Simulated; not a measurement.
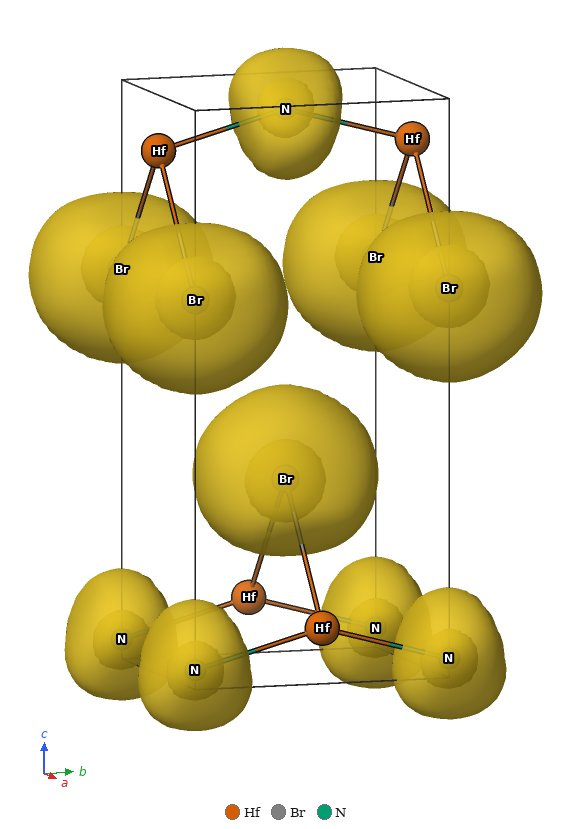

Figure 1: HfBrN. Isosurface of the ELF at 0.7 (yellow), seen slightly off an axis. Core shells and regions of very low density are left out. Sticks mark near contacts.

Space group Pmmn.

Method: DFT r2SCAN, scalar-relativistic, plane waves, PAW.

Core electrons are frozen (PAW), and the valence fields are smoothed inside the atomic spheres.

The calculation's input:

```
crystal:
  lattice:
    - [3.5609, 0.0, 0.0]
    - [0.0, 4.1165, 0.0]
    - [0.0, 0.0, 8.644]
  atoms:
    - { symbol: Hf, position: [0.0, 0.5, 0.1] }
    - { symbol: Hf, position: [0.5, 0.0, 0.9] }
    - { symbol: Br, position: [0.5, 0.5, 0.3393] }
    - { symbol: Br, position: [0.0, 0.0, 0.6607] }
    - { symbol: "N", position: [0.5, 0.5, 0.959] }
    - { symbol: "N", position: [0.0, 0.0, 0.041] }
basis:
  ecutwfc: 500
kpoints:
  mp_grid: { grid: [8, 8, 4] }
hamiltonian:
  xc: r2scan
scf:
  occupations: { method: gaussian, width: 0.02 }
output:
  forces: true
  stress: true
  eigenvalues: true
  write_density: true
  write_potential: true
  elf: true
  volumetric_format: npy
relax:
  adjacent_minimum: "off"
  f_tol: 0.005
  max_steps: 80
  cell: { stress_tol: 0.05 }
```

Launched as:

```sh
dft run input.yaml --threads 1 --pin off --max-ram 2560MiB --backend cpu --events-out ev --progress --plain --runs-dir out
```

Below, planes, directions and counts refer to the conventional cell (a = 3.57 Å, b = 4.11 Å, c = 8.98 Å, α = 90.00°, β = 90.00°, γ = 90.00°).

The fields are those of the relaxed geometry.

What do the ELF domains correspond to?

At this value the surface marks out two regions wrapped around Br (the valence shell of each) and two regions wrapped around N (the valence shell of each), counted in one cell of 6 atoms. Regions shared between cells count once. Profiles from the grid: Hf–N (2.13 Å): the ELF peaks at about 0.85 in the valence shell of N, 0.6 Å from its nucleus, and is about 0.25 at the midpoint; no shared electron pair shows on this line. Hf–Br (2.74 Å): the ELF is about 0.40 at the midpoint.

Metal or insulator at this level of theory?

It is gapped, with a Kohn–Sham gap of 2.5 eV on the k-point mesh, an upper bound to the gap of this method.

Time and hardware: a run of the r2SCAN cell relaxation behind this (6 atoms in its input) needed 17 min (wall time) on one thread of Arm Neoverse N1, with a peak memory of 0.9 GiB. The host was shared, and the program was a development build.
